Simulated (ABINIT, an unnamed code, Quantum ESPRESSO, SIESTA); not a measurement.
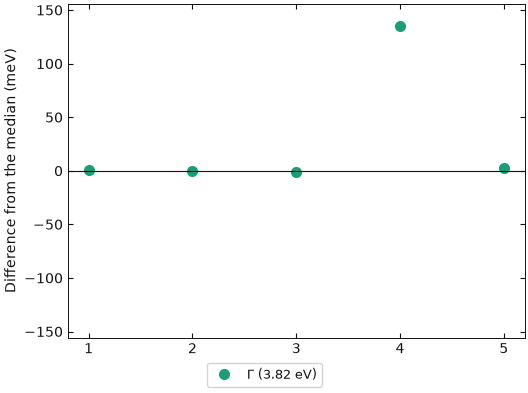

Lowest conduction level at Γ, counted from the valence-band top at Γ, for rocksalt KI, space group Fm-3m (No. 225), 2 atoms in the primitive cell; cubic a = 7.066 Å. Five runs by four programs used PBEsol (no spin polarisation, no spin-orbit coupling) on the same cell and 7×7×7 k mesh. The plot shows each result less the median of the plane-wave and all-electron runs, which the legend gives.

> The programs are ABINIT, the unnamed code, unnamed-code LAPW, Quantum ESPRESSO and SIESTA. Which number lies farthest out, and which program is it likely to be?

Number 4, off by +135 meV at Γ; it is SIESTA (local basis). The numbers: 1 unnamed-code LAPW; 2 Quantum ESPRESSO; 3 ABINIT; 4 SIESTA; 5 the unnamed code.

The plane-wave and all-electron programs (unnamed code, ABINIT, unnamed-code LAPW and Quantum ESPRESSO) agree within 5 meV at this point; their potentials differ as well, also in the shells treated as valence. SIESTA departs by +135 meV (at Γ).

| program | kind | valence electrons | Γ (eV) |
| --- | --- | --- | --- |
| unnamed-code LAPW | all-electron | – | 3.817 |
| Quantum ESPRESSO | plane waves | 16 | 3.816 |
| ABINIT | plane waves | 16 | 3.815 |
| SIESTA | local basis | 16 | 3.952 |
| unnamed code | plane waves | 26 | 3.819 |

Settings. all-electron LAPW, Fermi-Dirac smearing of 0.05 eV (unnamed code). GBRV 1.5 PBEsol, 612 eV cutoff, Fermi-Dirac smearing of 0.05 eV (Quantum ESPRESSO). PseudoDojo NC SR PBEsol v0.4.1 standard, 1007 eV cutoff, Fermi-Dirac smearing of 0.05 eV (ABINIT 10.8.3 (patched build)). PseudoDojo 0.4 standard (PBEsol files), Fermi-Dirac smearing of 0.05 eV (SIESTA 5.4.2). Unnamed-code PAW, 420 eV cutoff, Fermi-Dirac smearing of 0.05 eV (unnamed code).

Spin-orbit coupling is left out, which matters for I. LDA, GGA and most meta-GGA functionals understate gaps. The unnamed code: the PAW data sets were made with another functional. SIESTA: the basis of atomic orbitals isn't converged, which shifts gaps and empty levels.

Wall times with 2 atoms in the input: PBEsol band structure in the unnamed code, 2.9 s on 2 threads; PBEsol single point in the unnamed code, 4.5 s on one thread. They ran on various Arm Neoverse and Intel Xeon processors. Each time covers all that its run computed. The hosts were shared, and the unnamed code was a development build. Quantum ESPRESSO was version 7.5.
